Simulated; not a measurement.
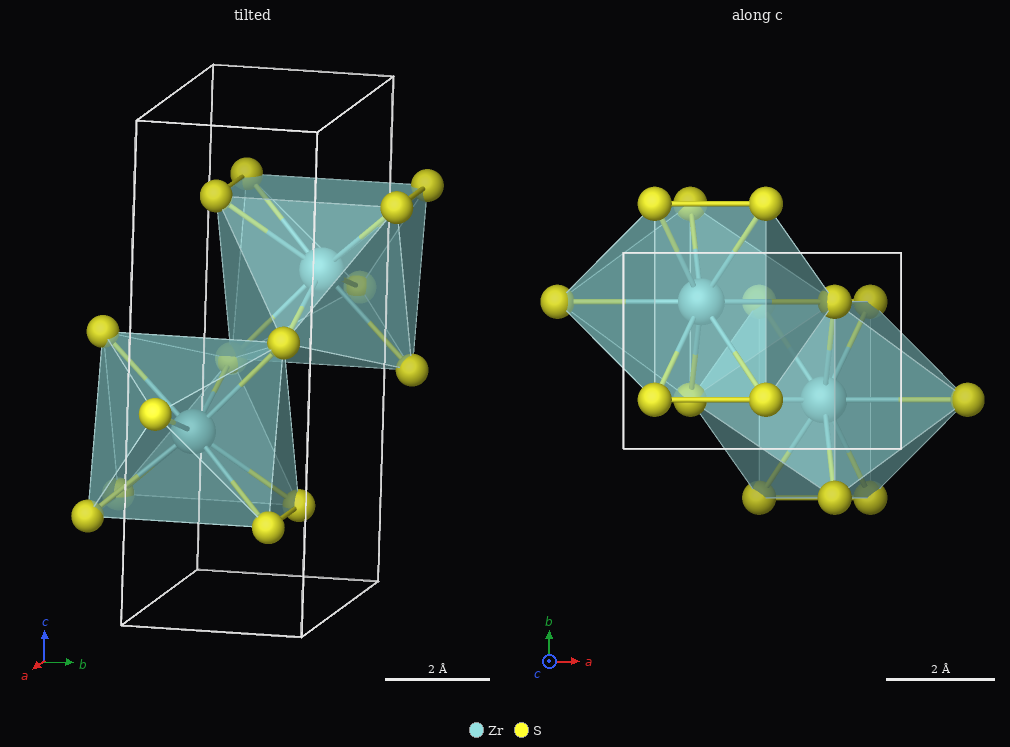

The image is a polyhedral drawing of a crystal, viewed slightly off an axis and along the c axis. One conventional unit cell is framed, with atoms on its boundary repeated. Some neighbours outside the box are added. Cell: a = 5.19 Å, b = 3.65 Å, c = 9.85 Å, α = 90.00°, β = 96.21°, γ = 90.00°.

The cell started as a structure listed in the Materials Project. Earlier steps of the study, as a rule a relaxation of our own, may have changed the cell and positions, so they can lie some per cent off the listed ones. A calculation with the program used it as input.

**What can be read from this drawing?**

The solid is ZrS3. The symmetry is that of P2_1/m (No. 11), on a primitive monoclinic lattice. It has 8 atoms to the cell (2 Zr, 6 S). The coordination shell of Zr holds eight S at about 2.6 to 2.7 Å. S takes three kinds of site: 2e with two Zr and one S in a trigonal pyramidal arrangement (about 2.6 Å to Zr, 2.1 Å to S); 2e with four Zr at about 2.6 to 2.7 Å; 2e with two Zr and one S in a trigonal pyramidal arrangement (about 2.6 Å to Zr, 2.1 Å to S). Some metal-metal contacts may not be counted. The contacts within bonding distance build ZrS3 layers parallel to (001).

Electronic-structure method: DFT PBE, scalar-relativistic, plane waves, PAW. Parameters: plane waves to 420 eV, k-points about 0.22 Å⁻¹ apart, Gaussian smearing of 0.02 eV, no spin polarisation.

**Is the electronic structure metallic or gapped?**

A semiconductor at this level, with a gap of 1.14 eV, indirect.

**What charge does Bader's analysis assign to each element?**

Zr +2.02 e; S -1.08 to -0.47 e.

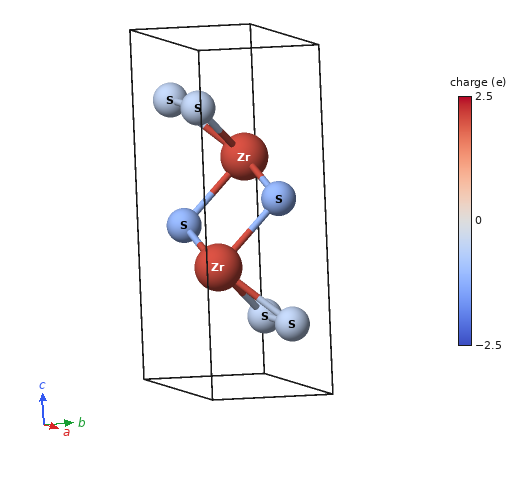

The atoms coloured by those charges. The run's cell of 8 atoms is drawn, so axes and origin can differ from the first picture.

**Is the structure in equilibrium?**

Yes. The largest force is 0.01 eV/Å. The pressure is 0.0 GPa, close to zero.

A run of the PBE single point behind this (8 atoms in its input) took 3.2 min (wall time) on one thread of Arm Neoverse V2, with a peak memory of 1.1 GiB. Launch command: `dft run input.yaml --threads 1 --pin off --max-ram 2560MiB --backend cpu --events-out ev --progress --plain --runs-dir out`. The host was shared, so the time is rough. The program was a development build.
